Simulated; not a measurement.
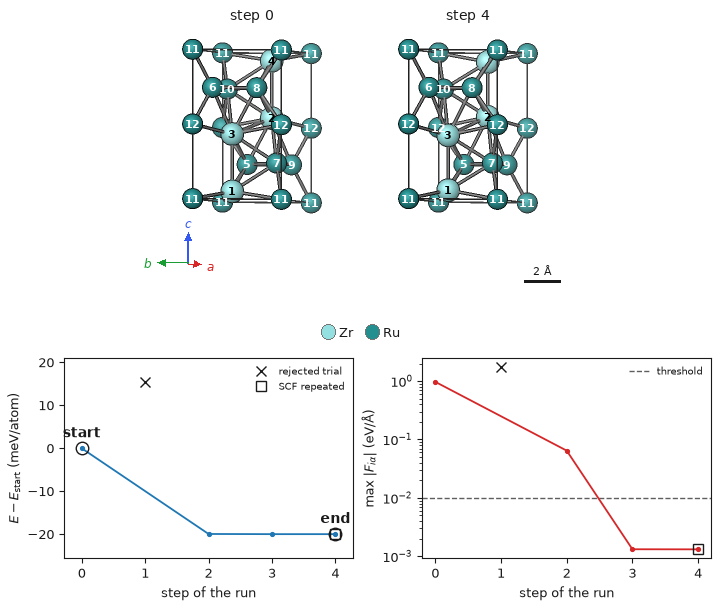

First and last geometry of a relaxation of crystalline ZrRu$_{2}$ (set up in P6_3/mmc), with the history of the run. A ball-and-stick model of the cell of the calculation, seen from a free direction.

Case: the database's cell, atoms relaxed.

Method: DFT PBE, scalar-relativistic, plane waves, PAW. Set-up: plane-wave cutoff 420 eV; k-point mesh 9 × 9 × 4; occupations gaussian; smearing width 0.1 eV; no spin polarisation; atoms relaxed in a fixed cell; force threshold 0.01 eV/Å; at most 40 steps.

Question: What do the curves and the structures tell?

Answer: It converged. The largest moves, 0.074 Å, are those of Zr1, Zr2, Zr3 and Zr4. Zr2 goes along +c. Largest moves by element: Zr 0.074 Å, Ru 0.042 Å. The cell doesn't change. Among the contacts that change: Zr1–Zr3 3.267 → 3.119 Å, Ru5–Ru7 2.565 → 2.493 Å, Ru5–Ru7 (another image) 2.576 → 2.648 Å, Zr1–Zr4 3.128 → 3.178 Å. The space group stays P6_3/mmc (No. 194). Over 2 accepted moves (4 points after the start) the energy falls by 20.0 meV per atom. The largest force component goes from 0.97 to 0.0013 eV/Å. The line search rejected the trial step at point 1 of the run. 1 step only repeated the SCF at the same geometry. The run took roughly 4 core-minutes on a shared host.

```
step  E − E(0), meV/atom  largest force component, eV/Å                         note
   0                0.00                         0.9708                             
   1               15.42                         1.7494                     rejected
   2              -19.94                         0.0644                             
   3              -19.98                         0.0013                             
   4              -19.98                         0.0013  same geometry, SCF repeated
```
